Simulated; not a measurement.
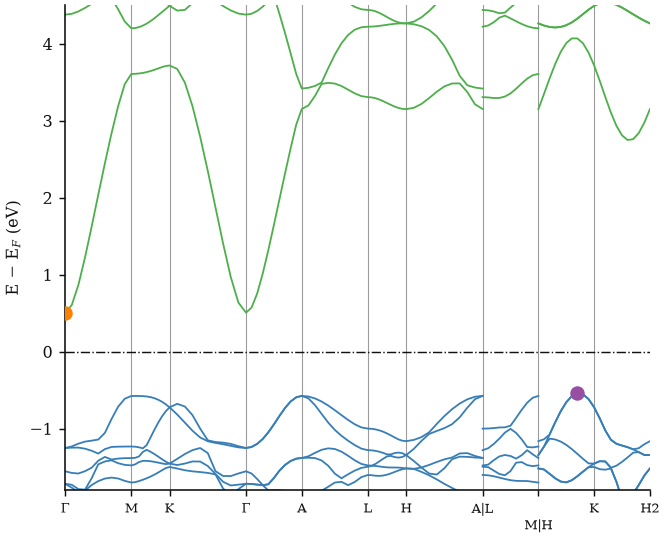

What does this figure show?

Band structure of HgAs$_{2}$O$_{6}$, space group P-31m, 9 atoms in the cell. DFT, PBE, plane waves, PAW, no spin polarisation, 6×6×6 k mesh, Fermi-Dirac smearing of 0.02 eV. Energies are counted from the Fermi level.

The material is gapped. The gap along this path is 1.05 eV and indirect, from the valence-band top between H and K to the conduction-band bottom at Γ; the smallest direct gap is 1.76 eV, at Γ. The top valence band spans 0.7 eV and the lowest conduction band 3.6 eV. The direct gaps are 4.31 eV at L, 4.31 eV at H and 3.73 eV at A.

The atoms aren't at rest in this cell (largest force 0.5 eV/Å), so the relaxed material can differ. The cell is at 10 GPa in this functional. Spin-orbit coupling is left out, which matters for Hg.

Cost: the PBE band structure behind this (9 atoms in its input) took 14 s (wall time) on 2 threads of AMD EPYC 7R13 (Zen 3), with a peak memory of 0.54 GiB. The host was shared with other jobs. The program was a development build.
